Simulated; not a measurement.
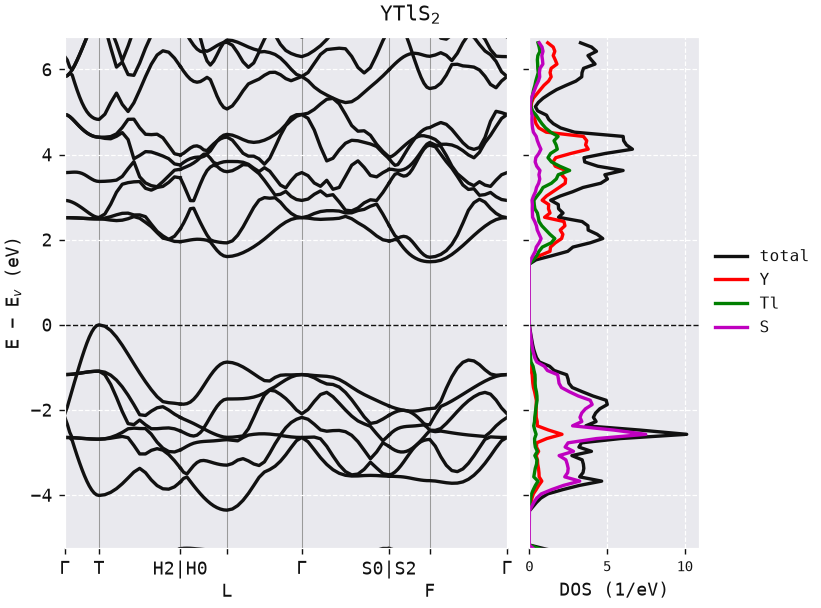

Band structure and density of states. Energies are counted from the top of the valence band. The partial curves are projected on Löwdin-orthogonalised atomic shells.

Input of the run:

```
crystal:
  lattice:
    - [1.9897389525, 1.1487763199, 7.4345679291]
    - [-1.9897389525, 1.1487763199, 7.4345679291]
    - [0.0, -2.2975526398, 7.4345679291]
  atoms:
    - { symbol: "Y", position: [0.0, 0.0, 0.0] }
    - { symbol: Tl, position: [0.5, 0.5, 0.5] }
    - { symbol: S, position: [0.7334264712, 0.7334264712, 0.7334264712] }
    - { symbol: S, position: [0.2665735288, 0.2665735288, 0.2665735288] }
basis:
  ecutwfc: 420
kpoints:
  mp_grid: { grid: [9, 9, 9] }
  band_path:
    path:
      - [[0.0, 0.0, 0.0], [0.5, 0.5, 0.5], [0.81741608, 0.18258392, 0.5]]
      - [[0.5, -0.18258392, 0.18258392], [0.5, 0.0, 0.0], [0.0, 0.0, 0.0], [0.34129196, -0.34129196, 0.0]]
      - [[0.65870804, 0.0, 0.34129196], [0.5, 0.0, 0.5], [0.0, 0.0, 0.0]]
    npoints: 14
hamiltonian:
  xc: pbe
  dispersion: d3bj
scf:
  occupations: { method: gaussian, width: 0.02 }
  n_extra_bands: 10
output:
  forces: true
  stress: true
  eigenvalues: true
  populations: true
  dos: { projected: true, de: 0.02, nscf_kmesh: { grid: [14, 14, 14] } }
  bader: true
  write_density: true
  write_potential: true
  elf: true
  volumetric_format: npy
```

Launched with:
```bash
dft run input.yaml --threads 1 --pin off --max-ram 2560MiB --backend cpu --events-out ev --progress --plain --runs-dir out
```

Q: Is there a gap? Give its size, its kind and where the band edges lie.

A: A semiconductor. The gap along this path is 1.48 eV and indirect, from the valence-band top at T to the conduction-band bottom at F; the smallest direct gap is 2.48 eV, at L.

Q: How wide is the upper valence band?

A: The upper group of valence states starts about 4.3 eV under the valence-band top, with a gap beneath it; it holds about 12 electrons a cell.

Spin-orbit coupling is left out, which matters for Tl.

Cost: the PBE+D3(BJ) single point behind this (4 atoms in its input) took 65 s of wall time on one thread (processor not recorded). The program was a development build.
